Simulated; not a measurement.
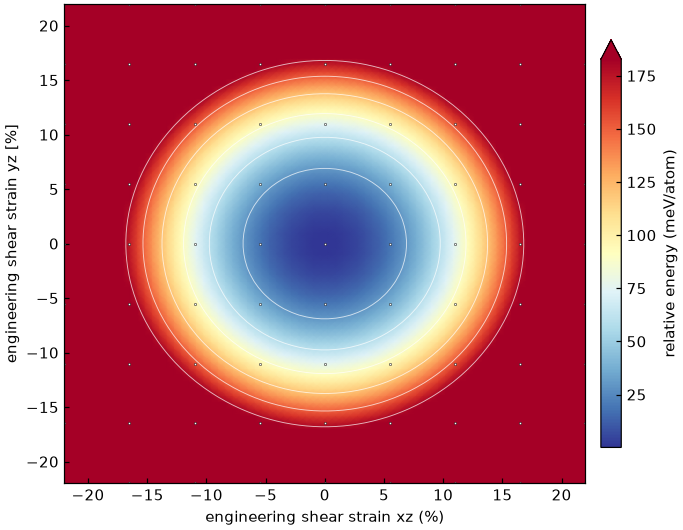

Si7Ge (P-43m, No. 215; 8 atoms in the cell). The energy is mapped over two homogeneous strains (x, y and z along the cube axes). Coordinates scanned: (1) engineering shear strain xz; (2) engineering shear strain yz. Nothing is relaxed (fractional coordinates fixed). The grid has 9 × 9 points; 15 points were computed and 66 follow by symmetry. Points are written as (first, second). Energies are in meV/atom, from the lowest grid point. The band gap closes in part of the range. All numbers below come from an electronic-structure code, DFT PBE, scalar-relativistic, plane waves, PAW. Settings: cutoff 420 eV, k-mesh 6×6×6, gaussian smearing 0.05 eV, no spin polarisation.

In the figure: a smooth colour map with a few white contour lines, dots at the grid points, one colour for all values above the top of the scale. Between grid points the surface is interpolated.

**Where is the minimum, and how stiff is the crystal against these two strains (in GPa)?**

The interpolated minimum is at 0.0 % and 0.0 %. Divided by the cell volume of 166.4 Å³, the second derivatives of the energy there are about 96.2 GPa along the first strain and 96.2 GPa along the second, with a cross term of about 0 GPa (clamped ions). Round the minimum the contours are nearly round: the two directions are equally stiff and uncoupled.

PAW datasets: the set soft_1.

Time and hardware: the run behind this (8 atoms in its input) needed 2.6 min (wall time) on 2 threads of Intel Xeon 6975P-C (Granite Rapids). Command: `dft run input.yaml --threads 2 --pin off --max-ram 4096MiB --backend cpu --events-out ev --progress --plain --runs-dir out`. The host was shared, and the program was a development build.
